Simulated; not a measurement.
The calculation's input:

```
crystal:
  lattice:
    - [-3.3206937274, 0.0, 0.0]
    - [-1.6603468637, -2.8758051261, 0.0]
    - [-1.660180829, -0.9585058485, 15.2573262715]
  atoms:
    - { symbol: W, position: [0.2500083333, 0.2500083333, 0.25] }
    - { symbol: W, position: [0.4166916667, 0.4166916667, 0.75] }
    - { symbol: Se, position: [0.1200146928, 0.1200146928, 0.6400199235] }
    - { symbol: Se, position: [0.6199980262, 0.6199980262, 0.1400199235] }
    - { symbol: Se, position: [0.0467019738, 0.0467019738, 0.8599800765] }
    - { symbol: Se, position: [0.5466853072, 0.5466853072, 0.3599800765] }
basis:
  ecutwfc: 420
kpoints:
  mp_grid: { grid: [9, 9, 2] }
hamiltonian:
  xc: pbe
scf:
  occupations: { method: gaussian, width: 0.05 }
output:
  forces: true
  stress: true
  eigenvalues: true
  write_density: true
  write_potential: true
  elf: true
  volumetric_format: npy
```

Run with:

```sh
dft run input.yaml --threads 2 --pin off --max-ram 5120MiB --backend cpu --events-out ev --progress --plain --runs-dir out
```

Below, planes, directions and counts refer to the conventional cell (a = 3.32 Å, b = 3.32 Å, c = 45.77 Å, α = 90.00°, β = 90.00°, γ = 120.00°).

Space group R-3m (the run itself found C2/m).

Method: DFT PBE, scalar-relativistic, plane waves, PAW.

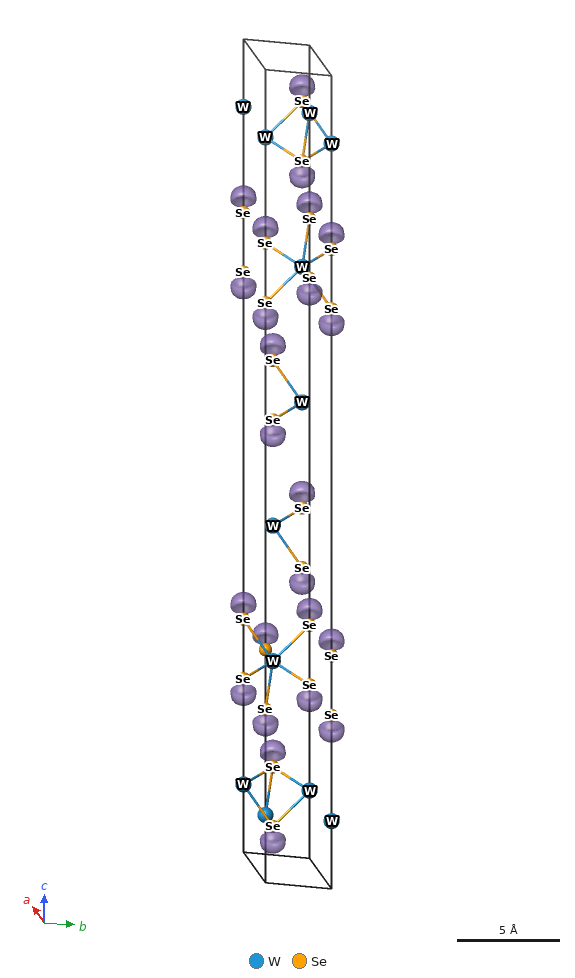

WSe₂. Isosurface of the electron localisation function at 0.85 (purple), seen at an oblique angle. Only the valence region is drawn (cores and ρ < 0.01 e/Å³ removed). Sticks mark near contacts.

Q: What do the ELF domains correspond to?

A: The ELF exceeds this value in twelve lobes on Se, pointing away from the bonds (lone pairs), counted in one cell of 18 atoms. Any copies at cell faces, edges or corners count once.

Values along some short contacts:
W–Se (2.55 Å): the ELF is about 0.55 at the midpoint.

Run time: the PBE single point behind this (6 atoms in its input) took 15 s of wall time on 2 threads of Intel Xeon at 2.7 GHz, with a peak memory of 0.64 GiB. The host was shared with other jobs. The program was a development build.
